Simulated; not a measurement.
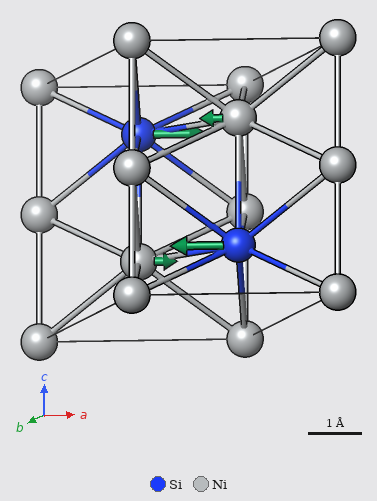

One vibrational mode of a crystal of SiNi2 at the zone centre. The green arrows are the displacements of the atoms (eigenvector over the root of the mass), of arbitrary overall length and sign. Style: ball-and-stick. Shown: the cell of the calculation, from a free direction.

Level of theory: DFT PBE, scalar-relativistic, plane waves, PAW.

The input:
```yaml
crystal:
  lattice:
    - [3.9139192283, 0.0, 0.0]
    - [-1.9569596142, 3.38955348, 0.0]
    - [0.0, 0.0, 4.9941756778]
  atoms:
    - { symbol: Si, position: [0.3333333333, 0.6666666667, 0.75] }
    - { symbol: Si, position: [0.6666666667, 0.3333333333, 0.25] }
    - { symbol: Ni, position: [0.0, 0.0, 0.0] }
    - { symbol: Ni, position: [0.0, 0.0, 0.5] }
    - { symbol: Ni, position: [0.3333333333, 0.6666666667, 0.25] }
    - { symbol: Ni, position: [0.6666666667, 0.3333333333, 0.75] }
basis:
  ecutwfc: 420
kpoints:
  mp_grid: { grid: [12, 12, 8] }
hamiltonian:
  xc: pbe
scf:
  occupations: { method: fermi_dirac, width: 0.15 }
output:
  eigenvalues: true
phonons:
  method: dfpt
  eigenvectors: true
```

Run as
```bash
dft run input.yaml --threads 1 --pin off --max-ram 2560MiB --backend cpu --events-out ev --progress --plain --runs-dir out
```

The frequencies depend somewhat on the k-mesh and the smearing.

Question: Describe the mode and give its frequency.

Answer: This is the E₂g mode (doubly degenerate; one member of the set is drawn) at 387 cm⁻¹, the highest optical level, Raman-active by symmetry. The Ni (2a) atoms stay at rest; atoms of one kind move against one another, with no net shift of any sublattice; it stretches short Ni–Si bonds (2.26 Å); the kinetic energy is shared as Si 71 %, Ni 29 %.

Limits of the set-up: an element that often carries a moment was run without spin polarisation.

The PBE phonon run behind this needed 15 min of wall time on one thread of AMD EPYC 9R45 (Zen 5), with a peak memory of 2.5 GiB. The host was shared, and the program was a development build.
